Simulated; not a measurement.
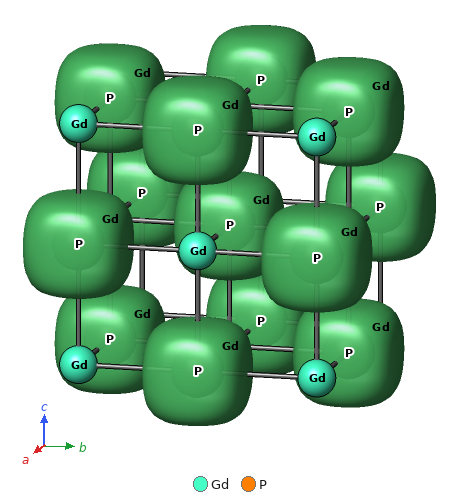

GdP. Isosurface of the ELF at 0.65 (green), seen slightly off an axis. Only the valence region is drawn (cores and ρ < 0.01 e/Å³ removed). Sticks mark near contacts.

Space group Fm-3m; a structure from a database of computed crystals, not necessarily the ambient phase; spin-polarised.

Level of theory: DFT, PBE, PAW with the program's default frozen-core files, scalar-relativistic.

Identify the bonds, lone pairs and shells in this picture.

Answer. The surface consists of four regions wrapped around P (the valence shell of each), counted in one cell of 8 atoms. Regions shared between cells count once. Along the contacts the grid gives the following. Gd–P (2.87 Å): the ELF peaks at about 0.85 in the valence shell of P, 0.9 Å from its nucleus, and drops to about 0.20 between the two atoms.

How are the moments arranged in this solution?

Answer. Parallel moments, as they must be, since the calculation's own cell holds one magnetic site; site moments Gd: +6.9 μB (×4) in one cell of 8 atoms, with smaller moments on P (up to −0.07 μB).

The run behind this (2 atoms in its input) needed 6.6 s of wall time on one thread of Arm Neoverse V2, with a peak memory of 0.38 GiB. Launch command: `dft run input.yaml --threads 1 --pin off --max-ram 3072MiB --backend cpu --events-out ev --progress --plain --runs-dir out`. The host was shared, and the program was a development build.
